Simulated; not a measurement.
# YC2 (I4/mmm): band structure with PBEsol

Aim: the band structure of YC2 with PBEsol.

Program: an electronic-structure code. These are calculated values, not measurements. Logs are shortened: lines on timing, memory, paths and dates and some standing lists are left out, and cuts for length are marked.

### Step 1. Starting point

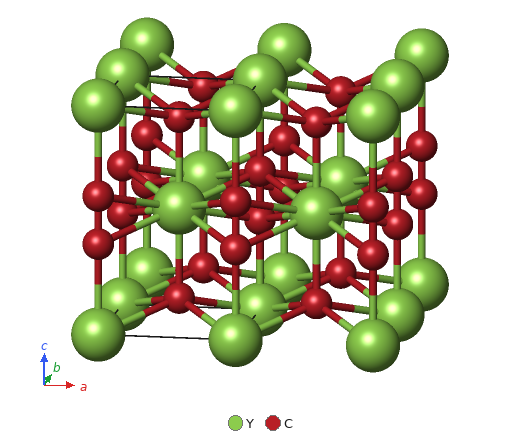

The structure, seen slightly off an axis (yttrium green, carbon red).

### Step 2. Band structure, PBEsol

File input.yaml:

```yaml
crystal:
  lattice:
    - [-1.83855, 1.83855, 3.0941]
    - [1.83855, -1.83855, 3.0941]
    - [1.83855, 1.83855, -3.0941]
  atoms:
    - { symbol: "Y", position: [0.0, 0.0, 0.0] }
    - { symbol: C, position: [0.6049, 0.6049, 0.0] }
    - { symbol: C, position: [0.3951, 0.3951, 0.0] }
hamiltonian:
  xc: pbesol
  pseudopotentials: { kind: paw }
kpoints:
  mp_grid: { grid: [10, 10, 10] }
  band_path:
    path:
      - [[0.0, 0.0, 0.0], [0.5, -0.5, 0.0], [0.5, -0.5, 0.1765436914], [0.3382718457, -0.3382718457, 0.3382718457], [0.0, 0.0, 0.0], [0.5, 0.5, -0.5], [0.6617281543, 0.3382718457, -0.3382718457], [0.5, 0.0, 0.0], [0.75, -0.25, -0.25], [0.8234563086, 0.1765436914, -0.5], [0.5, 0.5, -0.5]]
      - [[0.5, -0.5, 0.0], [0.75, -0.25, -0.25]]
    npoints: 14
scf:
  occupations: { method: fermi_dirac, width: 0.05 }
  n_extra_bands: 7
output:
  forces: true
  stress: true
  eigenvalues: true
  fatbands: true
```

Potentials or basis: built-in PAW.

On the command line:

```
$ dft run input.yaml --threads 2 --pin off --max-ram 5632MiB --backend cpu --events-out ev --progress --plain --runs-dir out
```

Log:

```text
Warning: RAYON_NUM_THREADS=2 ignored (pool sized by the plan → 2); use --threads N
scf.n_extra_bands = 7 over 10 filled bands (N_el = 19.0): the run solves 17 bands
Engine: dft, x86_64-unknown-linux-gnu
Pseudopotentials: kind: paw
Pseudopotential: Y, paw, valence charge 11, recommended cutoff 420 eV (normal), Y.paw
Pseudopotential: C, paw, valence charge 4, recommended cutoff 420 eV (normal), C.paw
Functional definition: PBEsol
  exchange = pbesol_x
  correlation = pbesol_c
Crystal: 3 atoms, lattice volume = 41.836 Å³
Basis set: ecut = 420 eV, 815 PW (Γ), exchange–correlation on 60×60×60 points (8 copies of the dense FFT grid, shifted against one another)
Bands: 17, of which v1, the nominal top of the filled ones, is band 10 counted from 1 (9 counted from 0)
Symmetry: 16 space group operations
Space group: I4/mmm (ITA 139), of the structure as read, at distance tolerance 3.5e-5 Å
k-points: 102 of 1000
Non-local potential: Y, projectors of the file, l = 0: 3, l = 1: 2, l = 2: 2, l = 3: 1
Non-local potential: C, projectors of the file, l = 0: 2, l = 1: 2, l = 2: 1
PAW form: soft (Blöchl's): semilocal exchange-correlation on the pseudo side does not see the compensation charge
PAW frozen core: Y, regenerated for the run's functional, and the local potential with it (the file was generated under x = pbe(κ = 0.804, μ = 0.2195149727645171), c = pbe(β = 0.06672455060314922))
PAW frozen core: C, regenerated for the run's functional, and the local potential with it (the file was generated under x = pbe(κ = 0.804, μ = 0.2195149727645171), c = pbe(β = 0.06672455060314922))
PAW one-centre angular grid: Y, 590 points (default); XC on 64 Gauss nodes
PAW one-centre angular grid: C, 110 points (default); XC on 64 Gauss nodes
Initial density: superposition of atomic densities (neutral atoms: chi_scale 0, normalization atom), corrected by the library's trained network
Initial wavefunctions: pseudopotential atomic-orbital guess
Functional: x = pbesol(κ = 0.804, μ = 0.12345679012345678), c = pbesol(β = 0.046)
SCF iter   1: F=—  HF=-4289.099879 eV  |F-HF|=—  |Δ(HF+E_count)|=         —  Δρ=6.96e-3  dr2=2.70e-2  ethr=1.77e-3  ⟨swp⟩=6.0  Hψ=8526  notcnv=0  defer=26
preconditioner: auto → Kerker (q_TF=auto, 2.392 Å⁻¹)  [metal: Δε(μ)=0.056 eV  Ē_g=16.845 eV  σ=0.050 eV  W_gap=0.26  n_scr=10 (ndim 8)  ℏωp=23.7 eV  f_vac=0.000  D(μ)=0.81/eV (n_scr^D=0)]
SCF iter   2: F=—  HF=-4289.093978 eV  |F-HF|=—  |Δ(HF+E_count)|=   5.90e-3  Δρ=2.78e-3  dr2=4.33e-3  ethr=1.42e-4  ⟨swp⟩=1.7  Hψ=2646  notcnv=0  defer=110
SCF iter   3: F=—  HF=-4289.093165 eV  |F-HF|=—  |Δ(HF+E_count)|=   8.12e-4  Δρ=6.02e-4  dr2=1.12e-4  ethr=2.28e-5  ⟨swp⟩=2.0  Hψ=1994  notcnv=0  defer=110
SCF iter   4: F=—  HF=-4289.093176 eV  |F-HF|=—  |Δ(HF+E_count)|=   1.10e-5  Δρ=1.13e-4  dr2=3.35e-6  ethr=5.90e-7  ⟨swp⟩=2.5  Hψ=2503  notcnv=0  defer=110
SCF iter   5: F=—  HF=-4289.093178 eV  |F-HF|=—  |Δ(HF+E_count)|=   2.23e-6  Δρ=4.06e-5  dr2=5.83e-7  ethr=1.76e-8  ⟨swp⟩=2.5  Hψ=2432  notcnv=0  defer=110
SCF iter   6: F=-4289.093179 eV  HF=-4289.093179 eV  |F-HF|=4.75e-9  |Δ(HF+E_count)|=   2.37e-7  Δρ=6.94e-6  dr2=1.67e-8  ethr=5.26e-10  ⟨swp⟩=7.0  Hψ=7836  notcnv=0
SCF 1 converged in 6 iterations: F = -4289.093179 eV  dr2 = 1.67e-8
NSCF: frozen V_eff on 156 k-points
SCF converged after 6 iterations
Free energy (F): -4289.093179 eV
Harris-Foulkes:  -4289.093179 eV  (|F-HF|=4.75e-9)
Internal energy: -4289.086172 eV  (E = F + TS)
E sigma→0 (E₀):  -4289.089675 eV
Entropy (-TS):   -0.007007 eV (-2.336 meV/atom)
Fermi energy:    10.746713 eV
--- Per-component energies (eV) ---
  E_band       = -86.071731
  E_kinetic    = 479.503789
  E_local      = -713.230092  (includes V_loc(G=0)·N_el)
  E_nonlocal   = 106.546308
  E_hartree    = 212.338892
  E_xc         = -267.037908
  E_vxc        = -316.681217  (∫ρ·V_xc dr)
  E_paw        = -2963.164799  (= ΣΔE_a)
  E_vpaw       = -66.889164  (= ΣTr[D̂ρ^β])
  E_aug_tail   = 0.000018  (compensation charges beyond the density's cutoff)
  E_ewald      = -1144.233354
  E_core_change = 0.190974  (= ΣΔE_core)
  E_smearing   = -0.007007  (= −TS)
  E_closure    = 0.000000  (closes the sum)
  Σ components = -4289.093179   (vs F -4289.093179, Δ=0.00e0)
--- Forces (eV/Å), atoms counted from 1 ---
  atom   1  Y      0.00000000    -0.00000000    -0.00000000
  atom   2  C      0.00000000     0.00000000     0.15161387
  atom   3  C     -0.00000000     0.00000000    -0.15161387
  max |Σ_I F_I| component: 5.55e-17 eV/Å
--- Stress (GPa, compression-positive) ---
       -4.016641      -0.000000       0.000000
       -0.000000      -4.016641      -0.000000
        0.000000       0.000000      -2.668219
  P = ⅓ Tr σ = -3.5672 GPa (-35.672 kbar)
--- Band table (eV; the first three rows and the last of 102) ---
  k-point 0: bands = ["-31.7304", "-11.7319", "-11.7319", "-11.5496", "-4.7584", "4.9998", "6.0267", "7.5075", "7.5075", "10.2484", "10.2484", "11.1833", "13.2033", "13.7063", "18.4549", "18.8625", "18.8625"]
  k-point 1: bands = ["-31.7257", "-11.7856", "-11.7539", "-11.5579", "-4.6209", "5.0043", "5.8359", "6.9469", "7.3526", "9.9245", "10.8263", "11.7089", "13.5113", "14.6329", "17.9519", "18.9117", "19.1624"]
  k-point 2: bands = ["-31.7133", "-11.9026", "-11.8114", "-11.5799", "-4.3529", "4.8891", "5.5065", "6.4066", "7.1057", "9.2261", "12.2663", "12.9781", "13.8949", "16.3250", "16.7290", "19.0639", "19.8256"]
  k-point 101: bands = ["-31.7073", "-11.8621", "-11.8008", "-11.8008", "-4.4028", "3.6424", "6.8158", "6.8158", "8.0256", "9.8872", "14.3468", "14.7507", "14.7507", "14.7517", "15.9938", "15.9938", "18.5837"]
```

bands.tsv:

```text
# k_distance	band_0	band_1	band_2	band_3	band_4	band_5	band_6	band_7	band_8	band_9	band_10	band_11	band_12	band_13	band_14	band_15	band_16
[... 173 lines left out ...]
8.200220	-42.427986	-22.782323	-22.745005	-22.390559	-15.063093	-6.404612	-4.914773	-4.614369	-2.758701	-0.980336	0.571269	4.514276	5.238641	5.433781	6.901854	7.705212	8.073821
8.236482	-42.427986	-22.776257	-22.751115	-22.390883	-15.059494	-6.444500	-4.877242	-4.677684	-2.694466	-0.734191	0.304326	4.567649	5.238738	5.361120	7.022390	7.562936	8.000171
8.272745	-42.427985	-22.770025	-22.757374	-22.391084	-15.057212	-6.468685	-4.834988	-4.735450	-2.654690	-0.481575	0.038950	4.607454	5.238798	5.308643	7.150256	7.421973	7.955861
8.309007	-42.427985	-22.763704	-22.763704	-22.391152	-15.056468	-6.476825	-4.787872	-4.787872	-2.641343	-0.223497	-0.223497	4.622583	5.238819	5.289089	7.283899	7.283899	7.941078
```

Wall time 2.6 s (2 threads of Intel Xeon Platinum 8488C (Sapphire Rapids), shared host); peak memory 0.42 GiB.

What came out:

```yaml
Free_energy: -4289.0932 eV
Pressure: -3.6 GPa
Largest_force: 0.152 eV/Å
Band_gap_on_the_k_mesh: none (metal or under the smearing width)
```

Forces on the atoms (eV/Å):
```
Y    0.000  0.000  0.000
C    0.000  0.000  0.152
C    0.000  0.000 -0.152
```

Stress tensor (GPa, compression positive):
```
-4.02  0.00  0.00
 0.00 -4.02  0.00
 0.00  0.00 -2.67
```

Levels at the corners of the path, in eV from the Fermi level:
```csv
point,band 8,band 9,band 10,band 11,band 12,band 13
Γ,-3.24,-3.24,-0.50,-0.50,0.44,2.46
X,-3.95,-3.78,-2.83,2.62,4.16,5.24
Y,-4.91,-3.50,-0.78,2.95,3.48,4.62
S,-4.64,-3.28,1.73,2.68,3.21,4.35
Γ,-3.24,-3.24,-0.50,-0.50,0.44,2.46
Z,-3.93,-2.72,-0.86,3.60,4.00,4.00
S1,-4.64,-3.28,1.73,2.68,3.21,4.35
N,-4.85,-3.14,2.00,2.99,3.29,3.64
P,-4.79,-2.64,-0.22,-0.22,4.62,5.24
Y1,-4.91,-3.50,-0.78,2.95,3.48,4.62
Z,-3.93,-2.72,-0.86,3.60,4.00,4.00
X,-3.95,-3.78,-2.83,2.62,4.16,5.24
P,-4.79,-2.64,-0.22,-0.22,4.62,5.24
```

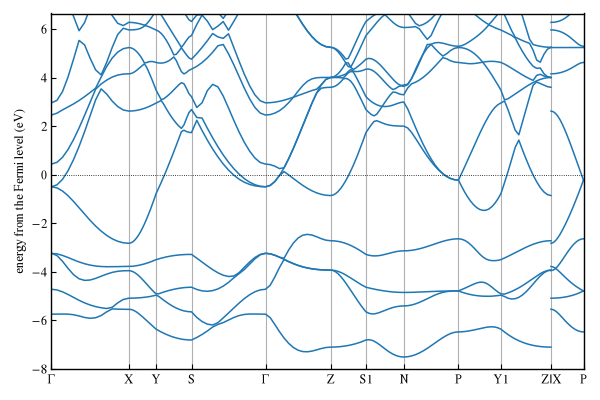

Bands along the path. Deeper bands lie below the picture.
